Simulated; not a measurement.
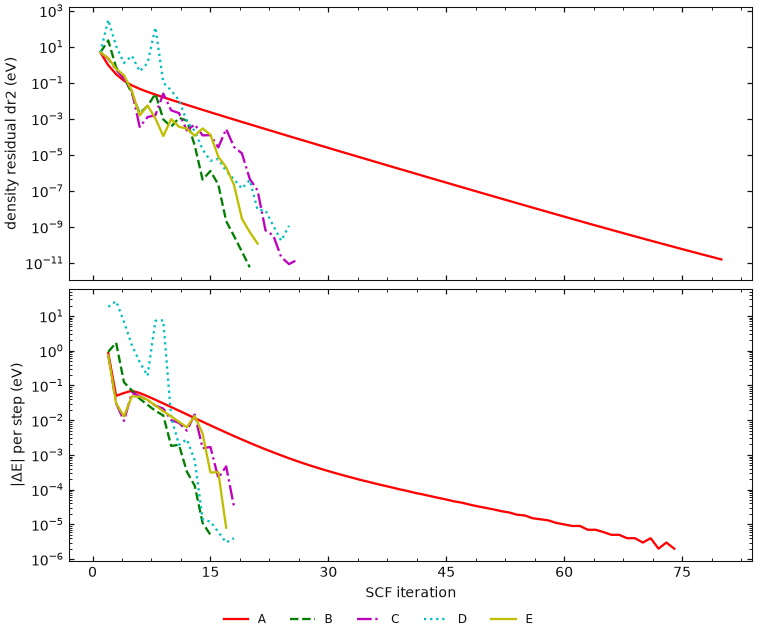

The same cell was run with different SCF settings; each curve is one run.
The run: TiS₂ (P-3m1, 3 atoms in the cell), by the program, DFT, PBE+U, PAW, plane waves, scalar-relativistic; cutoff 420 eV, 6×6×4 k-mesh, Fermi–Dirac smearing of 0.1 eV, collinear spins, U = 5.9 eV on Ti d.

A: linear mixing, beta 0.2, no preconditioner
B: Broyden, beta 0.5, history 8, no preconditioner
C: Broyden, beta 0.3, preconditioner kerker_dos
D: Anderson, beta 1.0, history 4, no preconditioner
E: default SCF settings

Q: How did each run end?

A: Run B converged in 20 iterations. Run E converged in 21 iterations. Run D converged in 25 iterations. Run C converged in 26 iterations. Run A stopped unconverged after 80 (slow but unfinished convergence, held open by the on-site residual, which isn't drawn).

The converged runs agree in energy within 1 meV per atom.

Run times: 5 timed runs behind this (inputs of 3 atoms; 1 unconverged or failed) lasted 3.7 to 9.9 s of wall time each (median 4.8 s), on 2 threads of Arm Neoverse V1. The hosts were shared, so the times are rough. The program was a development build.
